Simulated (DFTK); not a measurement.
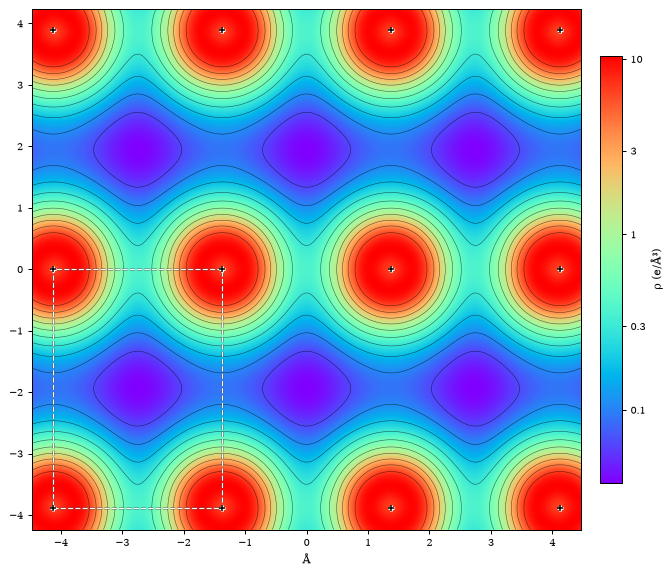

The valence pseudo-density on a plane through atoms (crosses mark nuclei in the plane).

Theory: DFTK 0.8.2, Kohn-Sham DFT of a periodic cell, r2SCAN, sg15-PBE-1.2.

Candidates:
A. Au, a = 2.75 Å, b = 2.75 Å, c = 2.75 Å, α = 90.00°, β = 90.00°, γ = 90.00°. Space group Pm-3m; a generated structure, not necessarily the stable one; computed pressure about −4 GPa in this cell.
B. HfN, a = 4.51 Å, b = 4.51 Å, c = 4.51 Å, α = 90.00°, β = 90.00°, γ = 90.00°. Space group Fm-3m; computed pressure about −7 GPa in this cell.
C. TaN, a = 4.42 Å, b = 4.42 Å, c = 4.42 Å, α = 90.00°, β = 90.00°, γ = 90.00°. Space group Fm-3m; a cell that goes back to a database of computed crystals (as listed there, or changed since), not necessarily the ambient phase; computed pressure about −16 GPa in this cell.

### Which system is this?

Candidate A: Au on the (011) plane of the conventional cell, which holds Au. Au–Au (2.75 Å): the density is about 0.37 e/Å³ at the midpoint.

Wall-clock times: r2SCAN single point (2 atoms), 6.1 min; r2SCAN band structure (2 runs), 6.2 to 6.6 min each. They ran on one thread of AMD EPYC 7R43 (Zen 3) or Intel Xeon Platinum 8375C (Ice Lake). Launch command: `julia --threads=1 run.jl`. This isn't a like-for-like benchmark. The hosts were shared with other jobs, which can slow a run.
